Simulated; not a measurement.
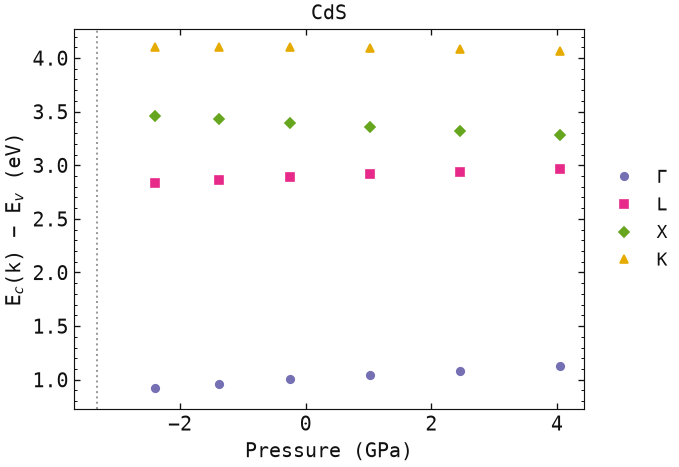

Lowest conduction level at each named k point, counted from the valence-band top at Γ. One run is left out (dotted line).

System: zincblende CdS, space group F-43m, 2 atoms in the primitive cell. The cell is scaled uniformly. PBEsol, all-electron LAPW, no spin polarisation, no spin-orbit coupling, 8×8×8 k mesh.

| pressure | Γ (eV) | L (eV) | X (eV) | K (eV) | volume (Å³/atom) |
| --- | --- | --- | --- | --- | --- |
| −2.4 GPa | 0.92 | 2.83 | 3.46 | 4.11 | 25.80 |
| −1.4 GPa | 0.96 | 2.86 | 3.43 | 4.11 | 25.30 |
| −0.2 GPa | 1.00 | 2.89 | 3.40 | 4.10 | 24.81 |
| 1.0 GPa | 1.04 | 2.91 | 3.36 | 4.10 | 24.31 |
| 2.5 GPa | 1.08 | 2.94 | 3.32 | 4.08 | 23.82 |
| 4.1 GPa | 1.13 | 2.96 | 3.28 | 4.07 | 23.32 |

**Estimate the values at −3.3 GPa.**

Fits through the other points give 0.90 eV at Γ, 2.82 eV at L, 3.48 eV at X and 4.12 eV at K (straight lines). The run itself gives 0.88, 2.80, 3.49 and 4.10 eV, within 0.02 eV of the estimates.

**What are the pressure coefficients?**

Straight lines through the points have slopes of +33 at Γ, +22 at L, −28 at X and −5 at K (meV per GPa).

**Which of these conduction levels is lowest, and does that change?**

The lowest is the one at Γ, over the whole range, so among these points the gap stays direct.

LDA, GGA and most meta-GGA functionals understate gaps. The usual form of CdS is wurtzite, though both occur.

Run times: 7 timed runs behind this (PBEsol single point; inputs of 2 atoms) took 14 to 16 s of wall time each (median 14 s), on one thread of Arm Neoverse V1. Launch command: `dft run input.yaml --threads 1 --pin off --max-ram 3072MiB --backend cpu --events-out ev --progress --plain --runs-dir out`. The hosts were shared, and the program was a development build.
